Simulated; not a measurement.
## Two runs on Ru

System: Ru (Im-3m, 1 atom in the cell).
Method of run 1: DFT PBE, scalar-relativistic, plane waves, PAW, no spin polarisation.

The structure was made by swapping elements on the sites of another compound; it need not be a known phase. Text and figures count atoms from 1; the logs count them from 0 in places.

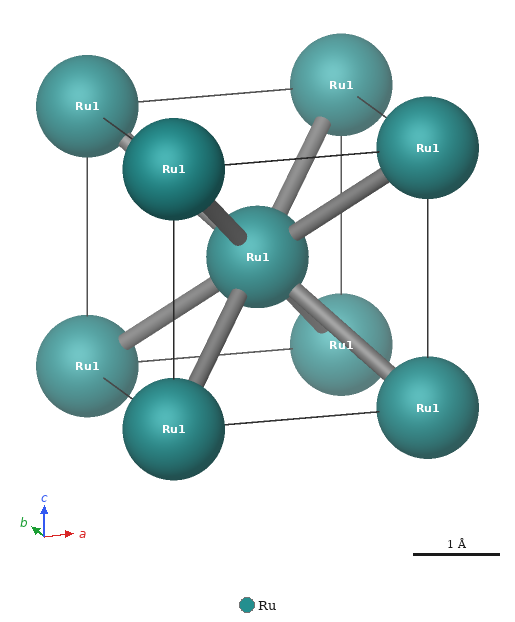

**Figure 1.** The input geometry (ball-and-stick view of the cell 2 times as large as that of the calculation, set on its symmetry axes, seen slightly off an axis; atoms are numbered from 1 in the order of the input). Near neighbours in the crystal (not all of them lie inside the picture): Ru has 8 Ru at 2.72 Å.

**Input file, run 1**
```yaml
crystal:
  lattice:
    - [-1.5689839092, 1.5689839092, 1.5689839092]
    - [1.5689839092, -1.5689839092, 1.5689839092]
    - [1.5689839092, 1.5689839092, -1.5689839092]
  atoms:
    - { symbol: Ru, position: [0.0, 0.0, 0.0] }
basis:
  ecutwfc: 420
kpoints:
  mp_grid: { grid: [18, 18, 18] }
hamiltonian:
  xc: pbe
scf:
  occupations: { method: gaussian, width: 0.1 }
output:
  forces: true
  stress: true
  eigenvalues: true
```

Command:
```bash
dft run input.yaml --threads 1 --pin off --max-ram 1331MiB --backend cpu --events-out ev --progress --plain --runs-dir out
```

Hardware: 1 thread of an x86-64 CPU, shared host.

**Output, shortened to warnings, some set-up lines, iterations and results (run 1)**
```
Basis set: ecut = 420 eV, 321 PW (Γ), exchange–correlation on 40×40×40 points (8 copies of the dense FFT grid, shifted against one another)
Symmetry: 48 space group operations
k-points: 195 of 5832
Initial density: superposition of atomic densities (neutral atoms: chi_scale 0, normalization atom), corrected by the library's trained network
[...]
SCF iter   1: F=—  HF=-5877.990049 eV  |F-HF|=—  |Δ(HF+E_count)|=         —  Δρ=6.12e-3  dr2=1.17e-3  ethr=1.77e-3  ⟨swp⟩=5.0  Hψ=12904  notcnv=0
SCF iter   2: F=—  HF=-5877.989954 eV  |F-HF|=—  |Δ(HF+E_count)|=   9.47e-5  Δρ=2.88e-3  dr2=2.19e-4  ethr=7.33e-6  ⟨swp⟩=2.1  Hψ=5239  notcnv=0
SCF iter   3: F=—  HF=-5877.990118 eV  |F-HF|=—  |Δ(HF+E_count)|=   1.64e-4  Δρ=5.17e-4  dr2=2.50e-5  ethr=1.37e-6  ⟨swp⟩=2.9  Hψ=3429  notcnv=0
SCF iter   4: F=—  HF=-5877.990116 eV  |F-HF|=—  |Δ(HF+E_count)|=   2.12e-6  Δρ=9.74e-5  dr2=7.99e-7  ethr=1.56e-7  ⟨swp⟩=2.8  Hψ=3890  notcnv=0
SCF iter   5: F=—  HF=-5877.990116 eV  |F-HF|=—  |Δ(HF+E_count)|=   9.91e-8  Δρ=3.06e-5  dr2=1.02e-7  ethr=4.99e-9  ⟨swp⟩=2.1  Hψ=3399  notcnv=0
SCF iter   6: F=-5877.990116 eV  HF=-5877.990116 eV  |F-HF|=1.06e-8  |Δ(HF+E_count)|=   4.65e-9  Δρ=1.24e-5  dr2=1.96e-8  ethr=6.25e-10  ⟨swp⟩=3.7  Hψ=6557  notcnv=0
SCF 1 converged in 6 iterations: F = -5877.990116 eV  dr2 = 1.96e-8
SCF converged after 6 iterations
Free energy (F): -5877.990116 eV
Harris-Foulkes:  -5877.990116 eV  (|F-HF|=1.06e-8)
Internal energy: -5877.978642 eV  (E = F + TS)
E sigma→0 (E₀):  -5877.984379 eV
Entropy (-TS):   -0.011474 eV (-11.474 meV/atom)
Fermi energy:    20.160284 eV
--- Per-component energies (eV) ---
  E_band       = -101.618485
  E_kinetic    = 510.644646
  E_local      = -1393.049683  (includes V_loc(G=0)·N_el)
  E_nonlocal   = 343.880182
  E_hartree    = 447.805859
  E_xc         = -188.801613
  E_vxc        = -236.843151  (∫ρ·V_xc dr)
  E_paw        = -3460.873818  (= ΣΔE_a)
  E_vpaw       = -221.867985  (= ΣTr[D̂ρ^β])
  E_aug_tail   = -0.000168  (compensation charges beyond the density's cutoff)
  E_ewald      = -2137.584048
  E_smearing   = -0.011474  (= −TS)
  E_closure    = 0.000000  (closes the sum)
  Σ components = -5877.990116   (vs F -5877.990116, Δ=0.00e0)
--- Forces (eV/Å), atoms counted from 1 ---
  atom   1  Ru     0.00000000     0.00000000     0.00000000
  max |Σ_I F_I| component: 2.77e-32 eV/Å
--- Stress (GPa, compression-positive) ---
      -18.890454       0.000000       0.000000
        0.000000     -18.890454      -0.000000
       -0.000000      -0.000000     -18.890454
  P = ⅓ Tr σ = -18.8905 GPa (-188.905 kbar)
```

Run 2 used a changed input.

**The two runs side by side**

```csv
quantity,run 1,run 2
outcome,converged,converged
free energy per atom (eV),−5877.9901,−5878.0101
"energy per atom, smearing taken to zero (eV)",−5877.9844,−5878.0045
gap on the mesh (eV),0.00,0.00
pressure (GPa),−18.89,−19.11
largest force (eV/Å),0.000,0.000
SCF iterations,6,6
irreducible k-points,195,29
plane waves at Γ,321,321
wall time (shared host),7 s,2.3 s
```

Which change of the input explains these differences?

The change (lines with − go, lines with + come):
```diff
-  mp_grid: { grid: [18, 18, 18] }
+  mp_grid: { grid: [8, 8, 8] }
```

The free energy of run 2 is 20.0 meV per atom lower, which measures how much it depends on this numerical setting. The pressure goes from −18.89 to −19.11 GPa. The number of SCF iterations is the same. The irreducible k-points go from 195 to 29.

**Output, shortened to warnings, some set-up lines, iterations and results (run 2)**
```
Basis set: ecut = 420 eV, 321 PW (Γ), exchange–correlation on 40×40×40 points (8 copies of the dense FFT grid, shifted against one another)
Symmetry: 48 space group operations
k-points: 29 of 512
Initial density: superposition of atomic densities (neutral atoms: chi_scale 0, normalization atom), corrected by the library's trained network
[...]
SCF iter   1: F=—  HF=-5878.009749 eV  |F-HF|=—  |Δ(HF+E_count)|=         —  Δρ=3.06e-3  dr2=3.85e-4  ethr=1.77e-3  ⟨swp⟩=5.0  Hψ=1910  notcnv=0
SCF iter   2: F=—  HF=-5878.009864 eV  |F-HF|=—  |Δ(HF+E_count)|=   1.15e-4  Δρ=1.54e-3  dr2=6.56e-5  ethr=2.41e-6  ⟨swp⟩=2.1  Hψ=804  notcnv=0
SCF iter   3: F=—  HF=-5878.010057 eV  |F-HF|=—  |Δ(HF+E_count)|=   1.93e-4  Δρ=4.11e-4  dr2=8.35e-6  ethr=4.10e-7  ⟨swp⟩=2.0  Hψ=578  notcnv=0
SCF iter   4: F=—  HF=-5878.010069 eV  |F-HF|=—  |Δ(HF+E_count)|=   1.20e-5  Δρ=5.54e-5  dr2=3.05e-7  ethr=5.22e-8  ⟨swp⟩=2.0  Hψ=576  notcnv=0
SCF iter   5: F=-5878.010069 eV  HF=-5878.010069 eV  |F-HF|=2.57e-8  |Δ(HF+E_count)|=   7.38e-8  Δρ=1.91e-5  dr2=4.54e-8  ethr=1.91e-9  ⟨swp⟩=2.2  Hψ=496  notcnv=0
SCF iter   6: F=-5878.010069 eV  HF=-5878.010069 eV  |F-HF|=3.85e-9  |Δ(HF+E_count)|=   6.56e-9  Δρ=7.16e-6  dr2=6.51e-9  ethr=2.84e-10  ⟨swp⟩=2.0  Hψ=1090  notcnv=0
SCF 1 converged in 6 iterations: F = -5878.010069 eV  dr2 = 6.51e-9
SCF converged after 6 iterations
Free energy (F): -5878.010069 eV
Harris-Foulkes:  -5878.010069 eV  (|F-HF|=3.85e-9)
Internal energy: -5877.998957 eV  (E = F + TS)
E sigma→0 (E₀):  -5878.004513 eV
Entropy (-TS):   -0.011112 eV (-11.112 meV/atom)
Fermi energy:    20.203407 eV
--- Per-component energies (eV) ---
  E_band       = -101.620567
  E_kinetic    = 510.663344
  E_local      = -1393.117017  (includes V_loc(G=0)·N_el)
  E_nonlocal   = 343.888349
  E_hartree    = 447.836578
  E_xc         = -188.804758
  E_vxc        = -236.847454  (∫ρ·V_xc dr)
  E_paw        = -3460.881238  (= ΣΔE_a)
  E_vpaw       = -221.884105  (= ΣTr[D̂ρ^β])
  E_aug_tail   = -0.000168  (compensation charges beyond the density's cutoff)
  E_ewald      = -2137.584048
  E_smearing   = -0.011112  (= −TS)
  E_closure    = 0.000000  (closes the sum)
  Σ components = -5878.010069   (vs F -5878.010069, Δ=0.00e0)
--- Forces (eV/Å), atoms counted from 1 ---
  atom   1  Ru     0.00000000     0.00000000    -0.00000000
  max |Σ_I F_I| component: 1.44e-32 eV/Å
--- Stress (GPa, compression-positive) ---
      -19.111414      -0.000000      -0.000000
        0.000000     -19.111414       0.000000
        0.000000      -0.000000     -19.111414
  P = ⅓ Tr σ = -19.1114 GPa (-191.114 kbar)
```

For run 1: The cell is under a tension of 18.9 GPa at this level, so it is not at its volume of zero pressure. For run 2: The cell is under a tension of 19.1 GPa at this level, so it is not at its volume of zero pressure.
